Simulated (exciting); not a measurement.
**A series of single points on Cd**

System: Cd (Fm-3m, 1 atom in the cell).
Method: Kohn-Sham DFT of a periodic cell, PBE, all-electron LAPW+lo, shipped species files, no spin polarisation (exciting sodium).

The 7 runs differ only in the geometry, by an even scaling of the cell at fixed fractional positions. The structure derives from a Materials Project entry.

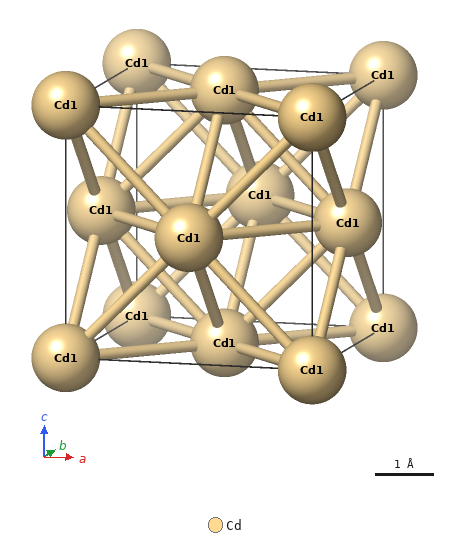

Figure 1. The structure of run 4 (ball-and-stick view of the cell 4 times as large as that of the calculation, set on its symmetry axes, seen slightly off an axis; atoms are numbered from 1 in the order of the input).

### Input of run 4
```
<input>
  <title>Cd</title>
  <structure speciespath="./" tshift="false">
    <crystal scale="1">
      <basevect>0.000000000000 4.191695530907 4.191695530907</basevect>
      <basevect>4.191695530907 0.000000000000 4.191695530907</basevect>
      <basevect>4.191695530907 4.191695530907 0.000000000000</basevect>
    </crystal>
    <species speciesfile="Cd.xml" rmt="2.3">
      <atom coord="0.000000000000 0.000000000000 0.000000000000"/>
    </species>
  </structure>
  <groundstate do="fromscratch" ngridk="10 10 10" rgkmax="9" gmaxvr="14" lmaxapw="10" lmaxmat="10" lmaxvr="8" xctype="GGA_PBE" stype="Fermi Dirac" swidth="0.00183747" nempty="8" ValenceRelativity="iora*" epsengy="1e-05" epspot="1e-05" maxscl="60" tforce="true" outputlevel="normal"/>
</input>
```

Command:
```bash
OMP_NUM_THREADS=1 exciting_smp
```

Lattice vectors (Å) and fractional positions of run 4:
```
   0.000000    2.218150    2.218150
   2.218150    0.000000    2.218150
   2.218150    2.218150    0.000000
Cd  0.000000  0.000000  0.000000
```

Run 2 has the same physical settings and fractional positions; its lattice vectors (Å) are:
```
   0.000000    2.188171    2.188171
   2.188171    0.000000    2.188171
   2.188171    2.188171    0.000000
```

### Results, with one run withheld

| run | volume per atom (Å³) | free energy per atom, from the lowest run given (meV) |
| --- | --- | --- |
| 1 | 20.518 | 41.47 |
| 2 | 20.954 | ? |
| 3 | 21.391 | 15.70 |
| 4 | 21.827 | 7.39 |
| 5 | 22.264 | 2.42 |
| 6 | 22.701 | 0.00 |
| 7 | 23.137 | 0.64 |

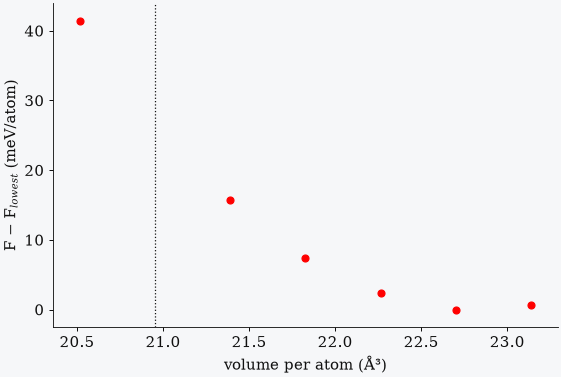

Figure 2. Free energy per atom of the runs given; the dotted line marks run 2.

Estimate the energy of run 2 from the others.

A cubic polynomial in V^(−2/3) (the Birch–Murnaghan form), fitted to the 6 runs given, misses them by at most 0.11 meV per atom. With x = V^(−2/3) − 0.12758 Å⁻², it reads F = 5.7991 + 3460.8 x + 4.8946e+05 x² − 6.4772e+06 x³ (meV per atom). At run 2 it gives 26.99 meV per atom, and the run itself gives 26.11. The fit has its minimum at 22.829 Å³ per atom, where V d²F/dV² gives 53.4 GPa: the bulk modulus at this level, since symmetry fixes the shape and the positions.

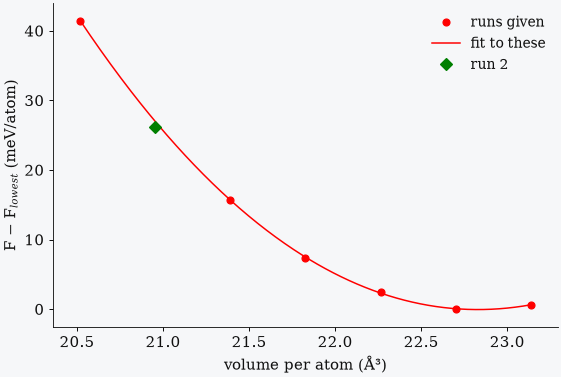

Figure 3. The fit and the withheld run.

### Some lines of the output (run 2)
```
[...]
 Total energy                               :     -5596.02135178
 Fermi energy                               :         0.28534438
 DOS at Fermi energy (states/Ha/cell)       :        16.98179100
 Absolute change in total energy   (target) :  0.124234E-03  ( 0.100000E-04)
 Total energy                               :     -5596.02134486
 Fermi energy                               :         0.28534445
 DOS at Fermi energy (states/Ha/cell)       :        16.98180171
 Absolute change in total energy   (target) :  0.692039E-05  ( 0.100000E-04)
 Total energy                               :     -5596.02135090
 Fermi energy                               :         0.28534446
 DOS at Fermi energy (states/Ha/cell)       :        16.98180004
 Absolute change in total energy   (target) :  0.603907E-05  ( 0.100000E-04)
 Total energy                               :     -5596.02135128
 DOS at Fermi energy (states/Ha/cell)       :        16.98179959
```

Wall-clock times: PBE equation of state (6 runs), 16 to 20 s each; PBE single point, 20 s. They ran on one thread of Arm Neoverse V2. This isn't a like-for-like benchmark. The hosts were shared with other jobs, which can slow a run.
